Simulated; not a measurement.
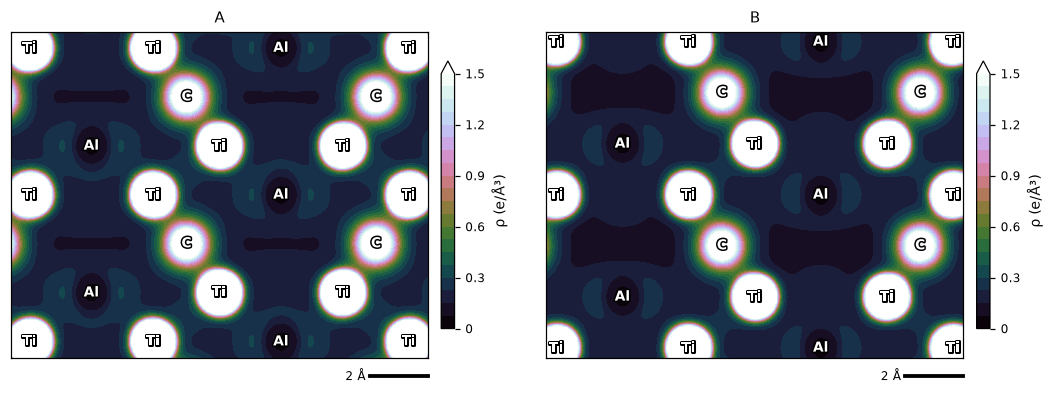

Ti2AlC. The valence charge density (pseudo) of two cells that differ in size, on the (110) plane of each (indices in the axes of the calculation cell), at one length scale and on one colour scale: B has 13.6 Å³ an atom and A 12.0.

All numbers below come from an electronic-structure code, DFT PBEsol, scalar-relativistic, plane waves, PAW.

The density is the valence pseudo-density of a PAW calculation; it isn't the true density close to the nuclei.

The larger cell:

```yaml
crystal:
  lattice:
    - [3.03791, 0.00000, 0.00000]
    - [-1.51895, 2.63091, 0.00000]
    - [0.00000, 0.00000, 13.63650]
  atoms:
    - { symbol: Ti, position: [0.33333, 0.66667, 0.08328] }
    - { symbol: Ti, position: [0.66667, 0.33333, 0.58328] }
    - { symbol: Ti, position: [0.66667, 0.33333, 0.91672] }
    - { symbol: Ti, position: [0.33333, 0.66667, 0.41672] }
    - { symbol: Al, position: [0.33333, 0.66667, 0.75000] }
    - { symbol: Al, position: [0.66667, 0.33333, 0.25000] }
    - { symbol: C, position: [0.00000, 0.00000, 0.00000] }
    - { symbol: C, position: [0.00000, 0.00000, 0.50000] }
```

The smaller cell: a = 2.915 Å, b = 2.915 Å, c = 13.035 Å, α = 90.00°, β = 90.00°, γ = 120.00°.

Q: What changes from the larger cell to the smaller?

A: From the larger cell to the smaller, Ti–Ti goes from 2.87 to 2.83 Å, and the density at its midpoint from 0.24 to 0.27 e/Å³; Ti–Al goes from 2.87 to 2.71 Å, and the density at its midpoint from 0.2 to 0.24 e/Å³; Ti–C goes from 2.09 to 2.03 Å, and the density at its midpoint from 0.58 to 0.66 e/Å³; the pressure goes from 0.0 to 24 GPa.

Wall times with 8 atoms in the input: PBEsol fixed-volume relaxation, 37 s; PBEsol single point, 61 s. They ran on 2 threads of Arm Neoverse V2. Launch command: `dft run input.yaml --threads 2 --pin off --max-ram 5120MiB --backend cpu --events-out ev --progress --plain --runs-dir out`. The times give a sense of scale, and aren't a controlled comparison. The hosts were shared, so the times are rough. The program was a development build.
